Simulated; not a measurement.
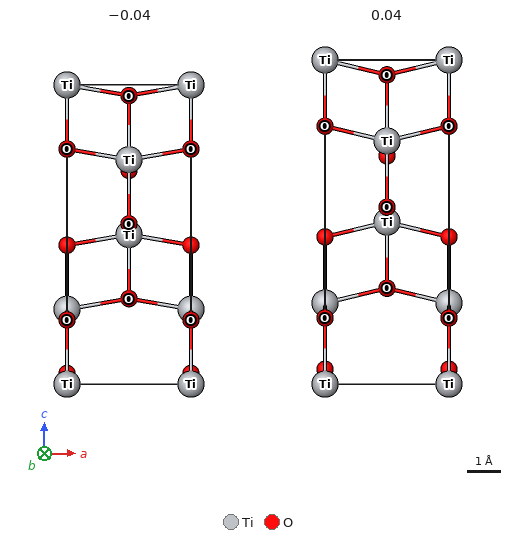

Solid TiO2 (set up in I4_1/amd), held at several strains, with the atoms relaxed (per unit of the tabulated number the cell is strained by 1.0 along c). The picture shows the first and the last member. The picture is a ball-and-stick view of the conventional cell (2 times the calculation's cell), seen along the b axis. Lengths and directions refer to the drawn axes.

Computed with an electronic-structure code: PBE, built-in PAW. Settings: plane-wave cutoff 420 eV; k-point mesh 8 × 8 × 8; occupations fermi-dirac; smearing width 0.05 eV; no spin polarisation; atoms relaxed in a fixed cell; force threshold 0.01 eV/Å.

```tsv
strain	energy (meV/atom)
−0.04	25.22
−0.02	9.70
−0.01	4.14
0	0.00
0.01	?
0.02	−4.15
0.04	−2.99
```

Fill in the missing row.

Answer. A parabola through three neighbouring rows (−0.01, 0, 0.02) gives, with Lagrange weights, (−0.3333)(4.14) + (1.0000)(0.00) + (0.3333)(−4.15) = −2.76 meV/atom. The calculation gives −2.76 meV/atom. The estimate is right to the digits shown. The lowest tabulated energy lies at 0.02, so the unstrained cell isn't a minimum along this strain at this level. From the first member to the last: Ti–Ti 2.966 → 3.114 Å, O–Ti 1.958 → 2.021 Å, O–Ti 1.920 → 1.946 Å.

The whole series:

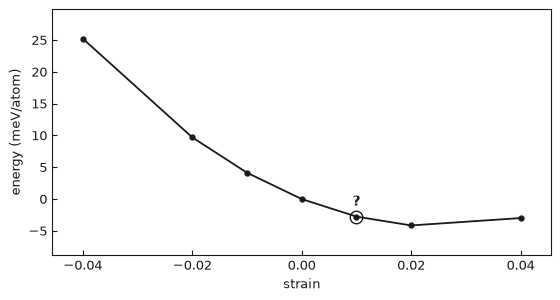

Each member starts from this one structure; whether another phase lies lower wasn't checked.

Time and hardware: 7 timed runs behind this (PBE relaxation; inputs of 6 atoms) needed 11 to 20 s of wall time each (median 12 s), on 2 threads of Arm Neoverse V2. Launch command: `dft run input.yaml --threads 2 --pin off --max-ram 5632MiB --backend cpu --events-out ev --progress --plain --runs-dir out`. The hosts were shared with other jobs. The program was a development build.
